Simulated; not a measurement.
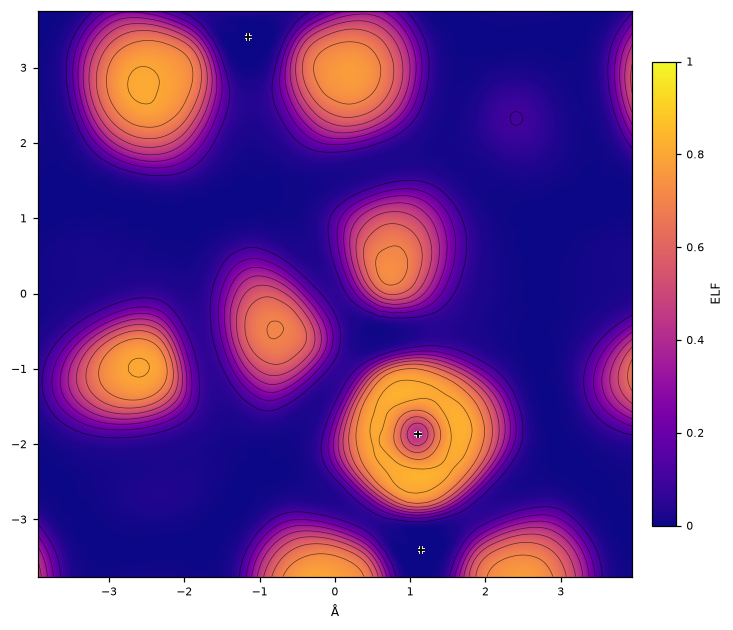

The ELF on a plane through atoms (crosses mark nuclei in the plane).

These are results of DFT, r2SCAN+rVV10, plane waves, PAW, not measurements.

Candidates:
A. BeF2, a = 4.85 Å, b = 4.85 Å, c = 5.32 Å, α = 90.00°, β = 90.00°, γ = 120.00°. Space group P6₂22; a cell that goes back to a database of computed crystals (as listed there, or changed since), not necessarily the ambient phase; started from the database structure prototype, which need not be the ambient phase.
B. TiO2, a = 2.97 Å, b = 2.97 Å, c = 4.52 Å, α = 90.00°, β = 90.00°, γ = 120.00°. Space group P-3m1; a cell that goes back to a database of computed crystals (as listed there, or changed since), not necessarily the ambient phase; started from the ZrS2-164 prototype, which need not be the ambient phase; computed without spin polarisation.
C. GaCuSe2, a = 3.70 Å, b = 3.70 Å, c = 18.14 Å, α = 90.00°, β = 90.00°, γ = 120.00°. Space group R-3m; a cell that goes back to a database of computed crystals (as listed there, or changed since), not necessarily the ambient phase; started from the LiGaO2-166 prototype, which need not be the ambient phase; computed without spin polarisation.

Q: Which system is this?

A: Candidate A: BeF2 on the (111) plane of the conventional cell, which holds Be and F. Be–F (1.54 Å): the ELF peaks at about 0.85 in the valence shell of F, 0.6 Å from its nucleus, and is about 0.80 at the midpoint.

Timing: 3 timed runs behind this (r2SCAN+rVV10 single point; inputs of 3 to 9 atoms) took 5.2 to 35 s of wall time each, on 2 to 4 threads of Arm Neoverse V1 or Arm Neoverse V2. Launch command of the longest: `dft run input.yaml --threads 2 --pin off --max-ram 2211MiB --backend cpu --events-out ev --progress --plain --runs-dir out`. The hosts were shared, and the program was a development build.
